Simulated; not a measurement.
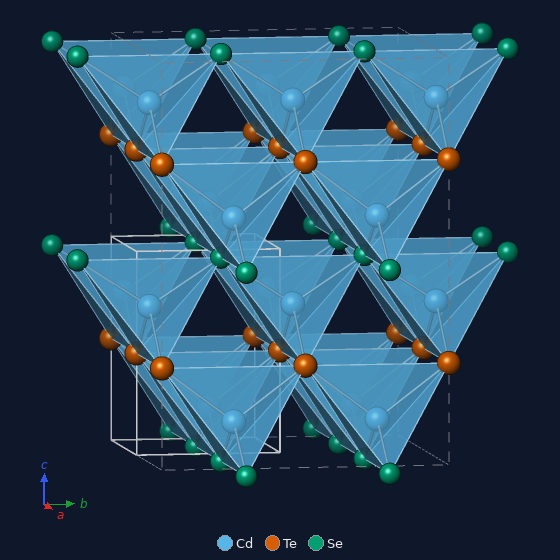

Polyhedra are drawn about Cd (bonds: Cd–Se below 3 Å and Cd–Te below 3.2 Å); other atoms are plain spheres.

System Cd₂TeSe (space group P-4m2, No. 115); source of the atomic positions: the input geometry of an electronic-structure calculation (not necessarily at equilibrium).

Sharing among the drawn polyhedra:

| site | polyhedron | corner-sharing neighbours | edge-sharing | face-sharing | bond (Å) |
| --- | --- | --- | --- | --- | --- |
| Cd | CdTe2Se2 tetrahedron | 12 | 0 | 0 | 2.69–2.82 |

They form a three-dimensional framework of corner-sharing tetrahedra.

Time and hardware: the PBEsol single point behind this needed 4.8 s on 4 threads of AMD EPYC 9R45 (Zen 5). Shared host; development build.
